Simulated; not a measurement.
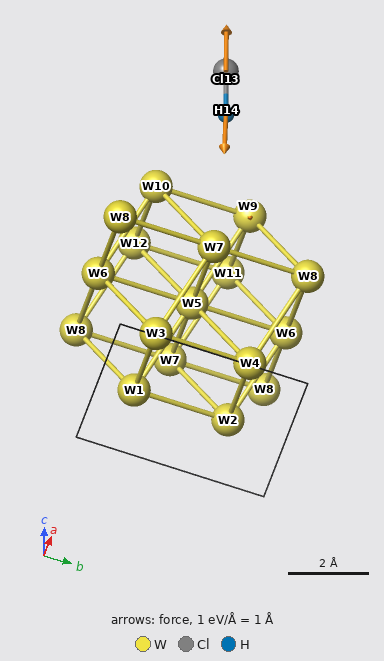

Starting geometry of a slab of composition HW12Cl (cut from the Im-3m phase) with the computed forces as orange arrows. A ball-and-stick model of the cell of the calculation, outlined in the plane, without the vacuum, seen from a free direction.

Case: 1 HCl a cell, inverted, over a hollow W-W-W site. The slab is the (1 1 0) face of W with HCl on it. 4 atoms are held fixed.

Level of theory: DFT PBE, scalar-relativistic, plane waves, PAW. (plane-wave cutoff 420 eV; k-point mesh 4 × 4 × 1; occupations gaussian; smearing width 0.1 eV; no spin polarisation; dipole correction; atoms relaxed in a fixed cell; force threshold 0.04 eV/Å; at most 100 steps)

**What follows when this structure is relaxed?**

It isn't relaxed: the largest force vector, on Cl13, is 1.41 eV/Å. The final displacements have little in common with the starting forces (cosine between the two patterns −0.09). Over 26 geometry steps the energy falls by 2.355 eV per cell of the calculation. The largest force component left free by the constraints goes from 1.4 to 0.026 eV/Å. Cl13 moves most: 3.33 Å at 64° to the normal (−c side). Largest moves by element: Cl 3.33 Å, H 1.05 Å, W 0.07 Å. The lattice vectors keep their values. Near-neighbour distances that change, for instance: W10–Cl13 5.335 → 2.614 Å, Cl13–H14 1.283 → 3.271 Å, W9–Cl13 3.756 → 2.499 Å, W10–H14 2.786 → 2.046 Å. New near contacts form, among them: W10–Cl13 (5.34 → 2.61 Å), W10–H14 (2.79 → 2.05 Å), W11–Cl13 (5.34 → 2.61 Å), W11–H14 (2.79 → 2.05 Å). Near contacts open, among them: Cl13–H14 (1.28 → 3.27 Å). Bond angles that change, for instance: W12–W11–W12 180.0° → 175.8°, W10–W9–W11 70.5° → 73.7°, W10–W9–W10 180.0° → 176.9°.

Limits of the set-up: the periodic images lie only 5.5 Å apart, so the values are limited by the cell's size.

The PBE relaxation behind this (14 atoms in its input) needed 6 min of wall time on 4 threads of Arm Neoverse V2, with a peak memory of 1.7 GiB. Command: `dft run input.yaml --threads 4 --pin off --max-ram 10240MiB --backend cpu --events-out ev --progress --plain --runs-dir out`. The host was shared, and the program was a development build.
